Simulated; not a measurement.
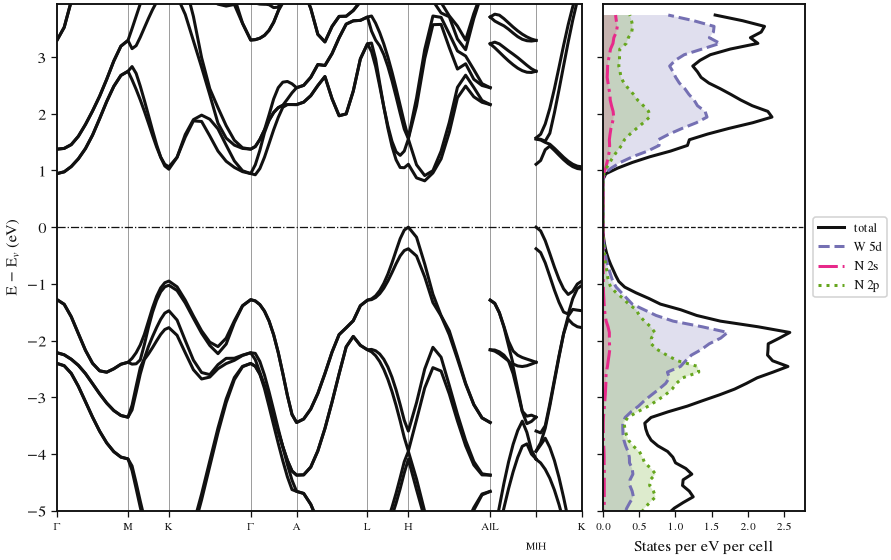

Band structure and density of states. Energies are counted from the top of the valence band. The partial curves are projected on Löwdin-orthogonalised atomic shells.

Calculation on WN$_{2}$, space group P-6m2 (No. 187), 3 atoms in the cell.

Computed with an electronic-structure code: DFT PBE, spin-orbit coupling, plane waves, PAW, 12×12×8 k mesh, 420 eV cutoff, Gaussian smearing of 0.02 eV.

> Is there a gap? Give its size, its kind and where the band edges lie.

A semiconductor. The gap along this path is 0.82 eV and indirect, from the valence-band top at H to the conduction-band bottom between H and A; the smallest direct gap is 1.05 eV, between H and A.

> Which states form the band edges?

By projected weight, the top eV of the valence band is W 5d (60 %) and N 2p (35 %); the bottom eV of the conduction band is W 5d (65 %) and N 2p (25 %). Both edges come from the same d shell, so this is a d–d gap.

A run of the PBE single point with spin-orbit coupling behind this (3 atoms in its input) needed 57 s of wall time on one thread of Intel Xeon at 2.5 GHz (Skylake/Cascade Lake), with a peak memory of 0.48 GiB. The host was shared, and the program was a development build.
